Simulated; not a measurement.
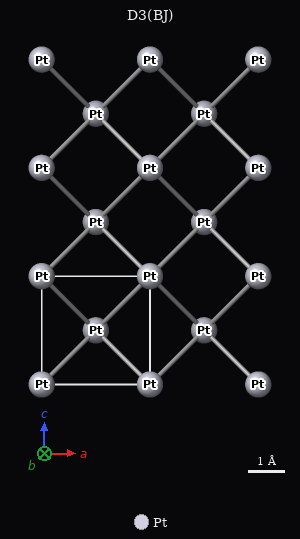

Solid Pt (set up in Im-3m), relaxed (cell and atoms) with several dispersion corrections. The picture shows the result with D3(BJ). The picture is a ball-and-stick view of the conventional cell (2 times the calculation's cell), repeated 2 × 1 × 3 with one cell outlined, seen along the b axis. Lengths and directions refer to the drawn axes.

Computed with an electronic-structure code: PBEsol, built-in PAW. Settings: plane-wave cutoff 420 eV; k-point mesh 12 × 12 × 12; occupations fermi-dirac; smearing width 0.05 eV; no spin polarisation; cell and atoms relaxed; force threshold 0.01 eV/Å.

| dispersion correction | volume (Å³/atom) | a (Å) |
| --- | --- | --- |
| D3(BJ) | 14.773 | 3.091 |
| D4 | 14.968 | 3.105 |
| D3(BJ)-ATM | 14.900 | 3.100 |
| none | ? | ? |

**Fill in the missing row.**

With none the volume is the largest of the series, above D4 (14.968). The calculation gives 15.194 Å³/atom (a = 3.121 Å). In order of volume: D3(BJ) < D3(BJ)-ATM < D4 < none; the spread is 2.8 %.

Whether another phase lies lower wasn't checked.

Timing: 4 timed runs behind this took 2.8 to 3.8 s of wall time each, on 2 threads of Arm Neoverse V2. Among them: PBEsol+D3(BJ) cell relaxation, 2.8 s; PBEsol cell relaxation, 2.9 s; PBEsol+D4 cell relaxation, 3.8 s. Each time covers all that its run computed. The hosts were shared, so the times are rough. The program was a development build.
